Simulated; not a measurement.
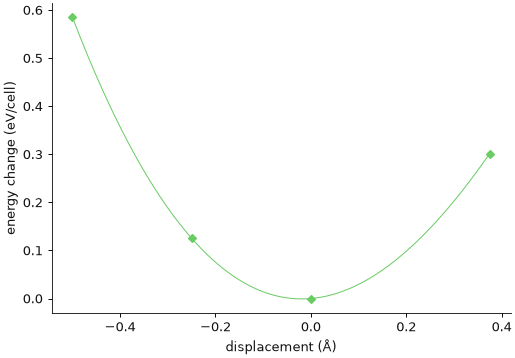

The figure shows the energy change against displacement.

How it was computed, with an electronic-structure code: all atoms of one element of a crystal moved along a line, all else fixed, by plane-wave density functional theory with PAW datasets, free energies less that of the undisturbed cell, pressure positive in compression; scalar-relativistic. Level: r2SCAN, no spin polarisation.

Q: For which of these solids was it computed?
A. NbH₂, Fm-3m (No. 225), 7.9 Å³/atom, moved element H, direction [-0.57735, -0.57735, -0.57735]
B. NaHF₂, R-3m (No. 166), 12.0 Å³/atom, moved element Na, direction [0.70711, 0.70711, 0.0]
C. KBr, Fm-3m (No. 225), 35.7 Å³/atom, moved element K, direction [0.0, 0.0, -1.0]

A: B, NaHF₂: energy change from 0.0000 eV/cell to 0.5852 eV/cell. The others give: NbH₂, energy change from 0.0000 eV/cell to 0.1729 eV/cell; KBr, energy change from 0.0000 eV/cell to 0.0696 eV/cell.

For KBr, limits of the calculation: reference crystal is not relaxed.

For NaHF₂, limits of the calculation: reference crystal is not relaxed.

For NbH₂, limits of the calculation: reference crystal is not relaxed.

Cost: 21 of the runs behind this (r2SCAN single point; inputs of 2 to 4 atoms) needed 6.4 s to 2.4 min of wall time each (median 31 s), on one thread of various Arm Neoverse processors. The hosts were shared, and the program was a development build.
